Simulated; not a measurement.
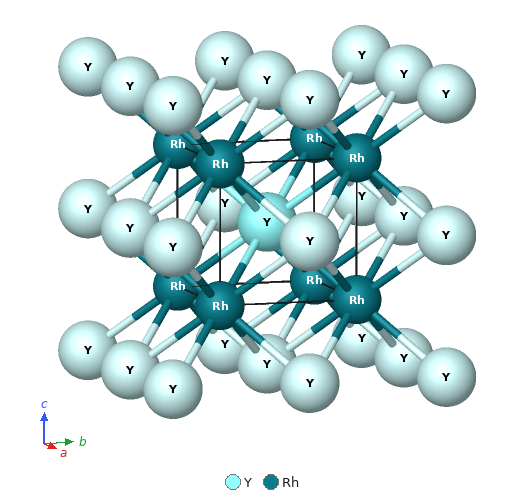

A ball-and-stick rendering, viewed slightly off an axis. The conventional unit cell is outlined; an atom on or near a face, edge or corner is repeated at each equivalent position. Neighbours across the faces are drawn wherever a bond reaches them, in fainter colours.

YRh, caesium chloride (CsCl, B2) type, space group Pm-3m (No. 221), a = 3.434 Å, b = 3.434 Å, c = 3.434 Å, α = 90.00°, β = 90.00°, γ = 90.00°. It derives from a structure as deposited in the Crystallography Open Database. Earlier steps of the study may have refined or changed the cell and positions. It was the input of a calculation with the program.

This one geometry was computed with an electronic-structure code (DFT, plane waves, PAW) at four levels of theory: PBE, PBE with spin-orbit coupling, r2SCAN and PBEsol.

**Which level gives the highest pressure at this volume, and what does that say about its equilibrium volume?**

Highest: PBE (0.0 GPa) and PBE with spin-orbit coupling (0.0 GPa), which points to the largest equilibrium volume. Lowest, with the smallest volume: PBEsol (-4.9 GPa). Levels within 0.5 GPa of each other can't be told apart.

**How does the band gap change with the level of theory?**

All levels give a metal.

**Collect the results in a table.**

| level | cutoff (eV) | k-mesh of the run's cell | gap (eV) | pressure (GPa) |
| --- | --- | --- | --- | --- |
| PBE | 420 | 12×12×12 | metal | 0.0 |
| PBE with spin-orbit coupling | 420 | 12×12×12 | metal | 0.0 |
| r2SCAN | 500 | 12×12×12 | metal | -1.7 |
| PBEsol | 420 | 12×12×12 | metal | -4.9 |

Gaps are taken on the k-mesh, the band path or extra points of each run.

Wall times with 2 atoms in the input: PBEsol single point, 18 s; PBE single point, 20 s; r2SCAN single point, 37 s; PBE single point with spin-orbit coupling, 46 s. They ran on one thread (processor not recorded). Launch command: `dft run input.yaml --threads 1 --pin off --max-ram 2560MiB --backend cpu --events-out ev --progress --plain --runs-dir out`. The times give a sense of scale, and aren't a controlled comparison. The program was a development build.
